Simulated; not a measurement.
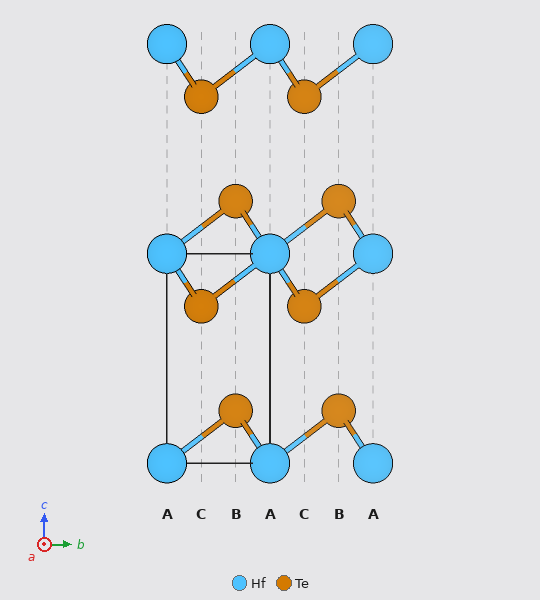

The picture looks along a close-packed row of the hexagonal mesh; c points upwards. The dashed lines mark the three columns A (0, 0), B (1/3, 2/3) and C (2/3, 1/3). The sequence starts with the first layer at or above the cell's origin.

HfTe2: the geometry relaxed in a fixed cell with DFT PBE+D3(BJ), scalar-relativistic, plane waves, PAW.

Q: List the layers of one repeat.

A: Hf(A) – Te(B) – Te(C) (three layers in 7.03 Å).

Q: How are the Te layers alone stacked?

A: Te layers alone: BC, the hexagonal close-packed type.

Q: Which positions between or in the Te layers do the other atoms fill?

A: Hf: one octahedral site, counted in one hexagonal cell. One of the two gaps between Te layers is empty, 3.50 Å wide.

Q: What short polytype symbol fits?

A: Polytype symbol 1T, the symbol of a layered MX2 polytype (number of slabs in the repeat and lattice).

Run time: the PBE+D3(BJ) relaxation behind this (3 atoms in its input) needed 49 s on one thread of Arm Neoverse V2, with a peak memory of 0.54 GiB. The host was shared with other jobs. The program was a development build.
